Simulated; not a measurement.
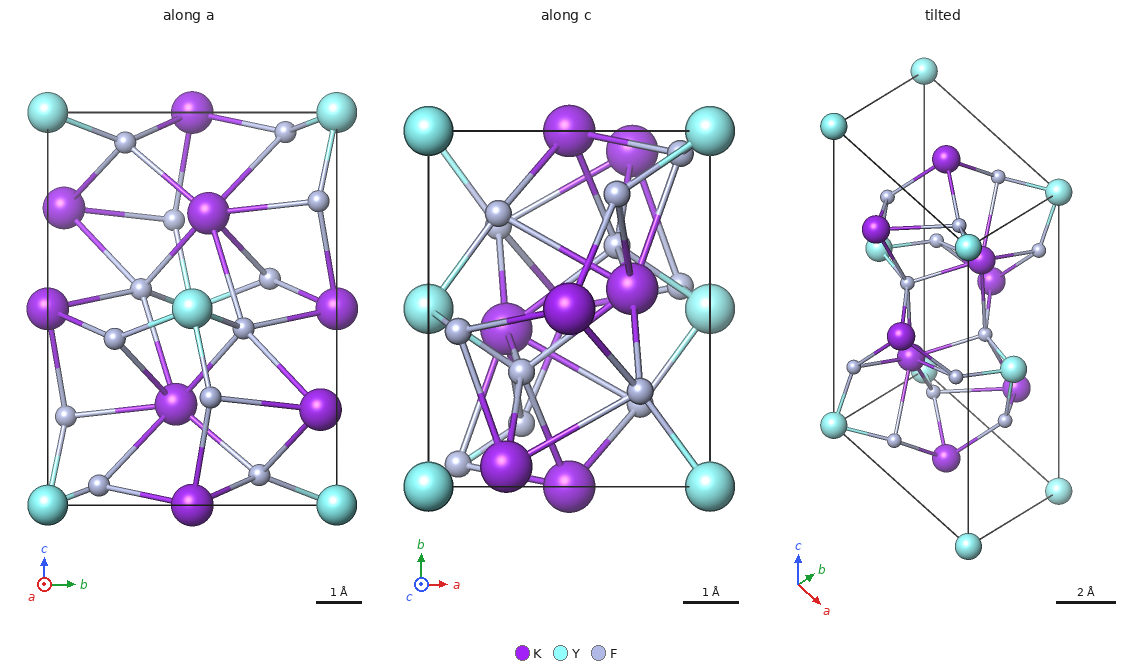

Ball-and-stick representation of a periodic structure, projected along the a axis, along the c axis and slightly off an axis. One conventional unit cell is outlined, and atoms on its boundary appear in each equivalent place.

Size of the cell: a = 6.28 Å, b = 6.57 Å, c = 10.78 Å, α = 90.00°, β = 124.17°, γ = 90.00°.

Bond cut-offs: F–K up to 3.31 Å, F–Y up to 2.74 Å (cut-off distances).

### Determine the stoichiometry.

K$_{3}$YF$_{6}$. The cell holds 6 K, 2 Y, 12 F, counting shared atoms by their share.

### Which space group does it belong to?

P2_1/c (No. 14).

### What extended units do the bonds make?

With all bonds counted the structure is a three-dimensional framework. Leaving out the bonds to K, what remains is separate YF6 groups.

Its origin is a structure listed in the Materials Project. Earlier steps of the study may have refined or changed the cell and positions. It was run through an electronic-structure code as a DFT input.

Run time: the run behind this (20 atoms in its input) took 95 s of wall time on one thread of Arm Neoverse V1, with a peak memory of 0.94 GiB. The host was shared, so the time is rough. The program was a development build.
